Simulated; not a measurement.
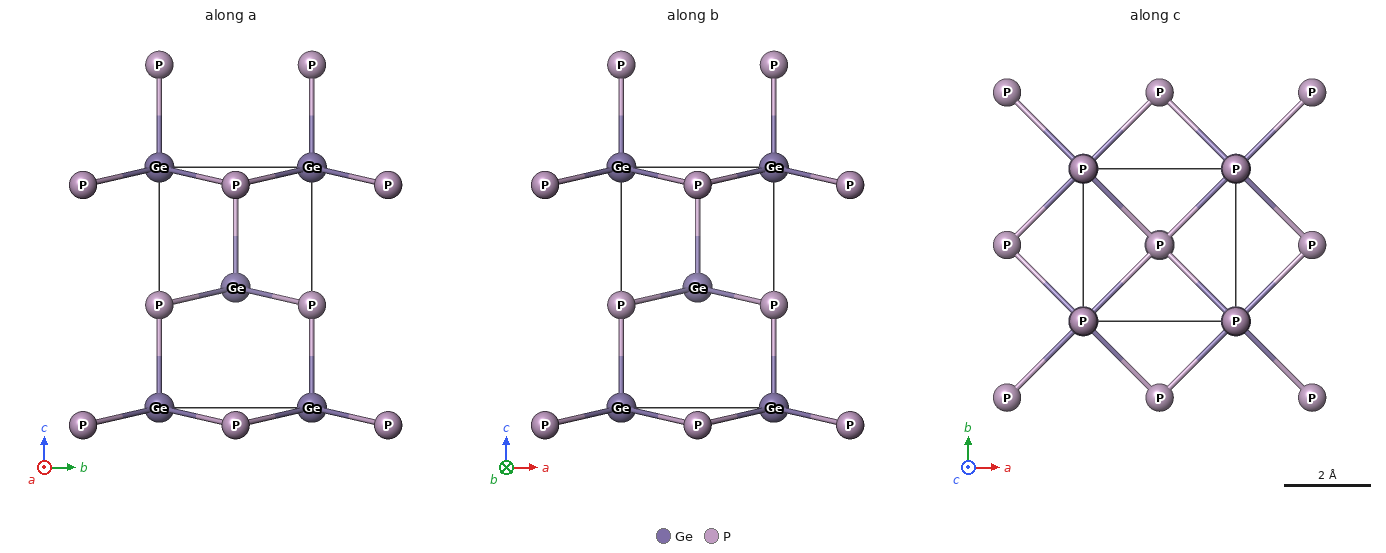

Ball-and-stick representation of a periodic structure, projected along the a axis, along the b axis and along the c axis. The lines enclose the conventional unit cell; boundary atoms appear with their images. A few atoms beyond the faces are included.

Unit-cell dimensions: a = 3.57 Å, b = 3.57 Å, c = 5.62 Å, α = 90.00°, β = 90.00°, γ = 90.00°.

Pairs joined by sticks: Ge–P up to 2.95 Å (cut-off distances).

The composition is GeP.

Q: Lattice type?

A: Body-centred tetragonal.

Q: What is the Hermann-Mauguin symbol of the space group?

A: I4mm (No. 107), with Ge on 2a and P on 2a.

Q: What does the coordination shell of P look like?

A: Five Ge in a distorted square pyramidal arrangement at about 2.4 to 2.6 Å.

Q: To which atoms is each Ge bonded?

A: Five P in a distorted square pyramidal arrangement at about 2.4 to 2.6 Å.

Q: What do the bonds build: molecules, chains, layers or a framework?

A: The bonds build a three-dimensional framework.

The starting point was a structure as deposited in the Crystallography Open Database. The cell was then strained or its atoms displaced on purpose. It was run through an electronic-structure code as a DFT input.

The run behind this (2 atoms in its input) needed 39 s of wall time on one thread (processor not recorded). The program was a development build.
